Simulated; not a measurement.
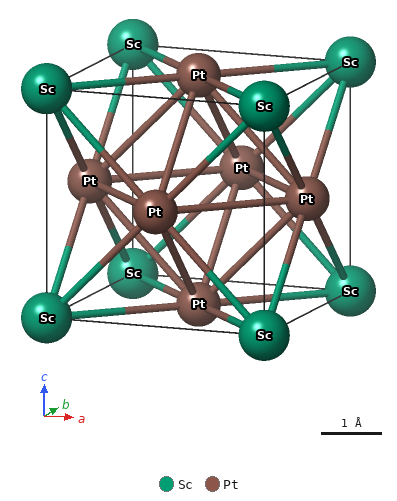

Lattice vibrations of crystalline ScPt₃, at the zone centre. The picture is a ball-and-stick view of the cell of the calculation, seen slightly off an axis.

Method: DFT PBEsol, scalar-relativistic, plane waves, PAW.

The input:
```yaml
crystal:
  lattice:
    - [3.9536871339, 0.0, 0.0]
    - [0.0, 3.9536871339, 0.0]
    - [0.0, 0.0, 3.9536871339]
  atoms:
    - { symbol: Sc, position: [0.0, 0.0, 0.0] }
    - { symbol: Pt, position: [0.0, 0.5, 0.5] }
    - { symbol: Pt, position: [0.5, 0.0, 0.5] }
    - { symbol: Pt, position: [0.5, 0.5, 0.0] }
basis:
  ecutwfc: 420
kpoints:
  mp_grid: { grid: [10, 10, 10] }
hamiltonian:
  xc: pbesol
scf:
  occupations: { method: fermi_dirac, width: 0.15 }
output:
  eigenvalues: true
phonons:
  method: dfpt
  eigenvectors: true
```

Run as
```bash
dft run input.yaml --threads 1 --pin off --max-ram 3072MiB --backend cpu --events-out ev --progress --plain --runs-dir out
```

The frequencies depend somewhat on the k-mesh and the smearing.

### List the optical modes.

The calculation's cell holds 4 atoms, so there are 9 optical modes, in 3 levels. The optical modes span T₂u + 2T₁u. No level is unstable.

```json
{"level": "1", "symmetry": "T₂u", "frequency (cm⁻¹)": "125", "activity": "silent"}
{"level": "2", "symmetry": "T₁u", "frequency (cm⁻¹)": "161", "activity": "infrared-active"}
{"level": "3", "symmetry": "T₁u", "frequency (cm⁻¹)": "233", "activity": "infrared-active"}
```

The crystal is a metal, so free carriers screen the infrared response.

The modes drawn as arrows (one member of each degenerate set):

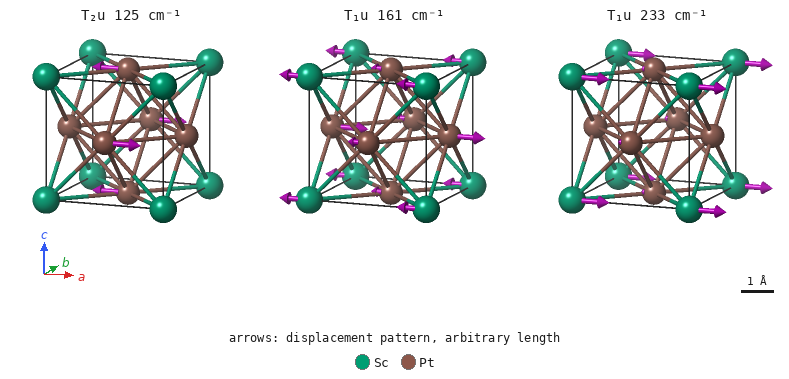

A run of the PBEsol phonon calculation behind this took 3.9 min of wall time on one thread of Arm Neoverse V1, with a peak memory of 1.7 GiB. The host was shared with other jobs. The program was a development build.
